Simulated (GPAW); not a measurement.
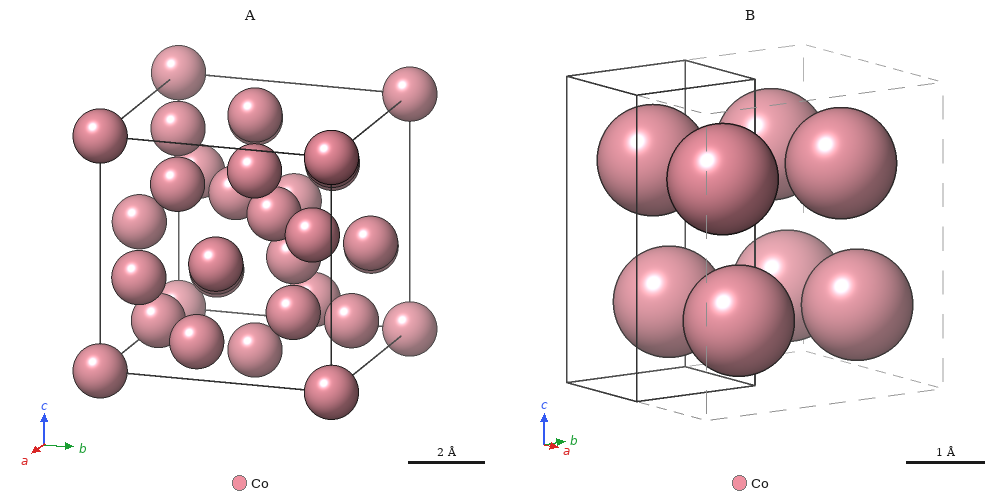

Two structures of Co, each relaxed (cell and atoms) at zero pressure; conventional cells in solid outline, small ones repeated, each panel with its own scale. Alike in all runs: GPAW 26.7.0; functional PBEsol; potentials PAW data sets generated in the run's folder for this functional; cutoff 600 eV; occupations fermi-dirac, width 0.05 eV; collinear spin, ferromagnetic start; no spin-orbit coupling.

**Name the structure in each panel.**

A: 24 atoms a cell on a face-centred cubic lattice, Fd-3m; B: hexagonal close-packed (Mg type), P6₃/mmc.

**Which of these is lowest in energy, and how far above it do the others lie?**

B, then A (+240 meV/atom), static energies at zero smearing.

**Collect the results in a table.**

| panel | space group | E − E(lowest) (meV/atom) | volume (Å³/atom) | moment (μB/atom) |
| --- | --- | --- | --- | --- |
| B | P6₃/mmc | 0 | 10.4 | 1.52 |
| A | Fd-3m | 240 | 11.1 | 1.76 |

The starts are database entries or structure types tried for this composition, and the most stable form need not be among them. Each run keeps the magnetic state that it reached from its start.

Caveat: each step starts from the last one's moments, so a moment once lost doesn't come back; the grids may change between steps.

Time and hardware: of two timed runs behind this (PBEsol cell relaxation; inputs of 2 to 6 atoms), the shorter needed 1.8 min of wall time and the longer 3.4 min, on one thread of Arm Neoverse V2. The hosts were shared with other jobs.
